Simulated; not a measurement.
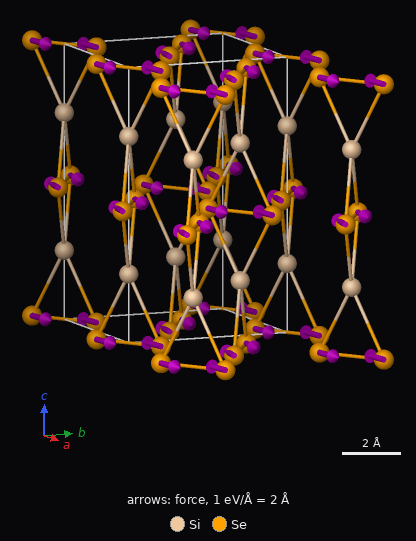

Starting geometry of crystalline SiSe2 (set up in Ibam) (coarse preliminary run) with the computed forces as purple arrows. The picture is a ball-and-stick view of the conventional cell (2 times the calculation's cell), repeated 2 × 1 × 1 with one cell outlined, seen slightly off an axis. Lengths and directions refer to the drawn axes.

Computed with DFT PBE, scalar-relativistic, plane waves, PAW. Settings: plane-wave cutoff 420 eV; k-point mesh 4 × 4 × 4; occupations gaussian; smearing width 0.1 eV; no spin polarisation; cell and atoms relaxed; force threshold 0.04 eV/Å; at most 70 steps.

What follows when this structure is relaxed?

It isn't relaxed: the largest force vector, on Se atoms, is 0.68 eV/Å. The atoms end up moving mostly along the starting forces (cosine between the two patterns 0.90). The largest moves relative to the cell, 0.31 Å, are those of Se atoms. Si stays in place. The volume changes by +24.3 %, with a 5.760 → 7.716 Å (+34.0 %), b 6.030 → 9.178 Å (+52.2 %), c 9.760 → 5.952 Å (−39.0 %). Some distances before and after: Si–Si 4.880 → 2.976 Å, Se–Se 3.065 → 4.775 Å, Se–Se 3.273 → 4.424 Å, Se–Se 2.747 → 3.509 Å. Among the angles between lasting bonds that change: Si–Se–Si 121.3° → 80.6°, Se–Si–Se 58.7° → 99.4°, Se–Si–Se 149.8° → 116.4°. The space group stays Ibam (No. 72). The energy falls by 1172 meV per atom in 33 accepted moves (36 points after the start). Largest force component: 0.67 eV/Å at the start, 0.011 eV/Å at the end. Pressure: −3.52 GPa at the start and 0.19 GPa at the end. The line search rejected the trial step at point 14 of the run, counted from 0. The SCF was repeated twice at an unchanged geometry on a basis and grid sized afresh for the cell, which shifted the energy by 29.7 meV per atom at most. Cost: 5.3 min on 1 thread of Intel(R) Xeon(R) Platinum 8375C CPU @ 2.90GHz (Ice Lake), on a shared host, peak memory 0.56 GiB.
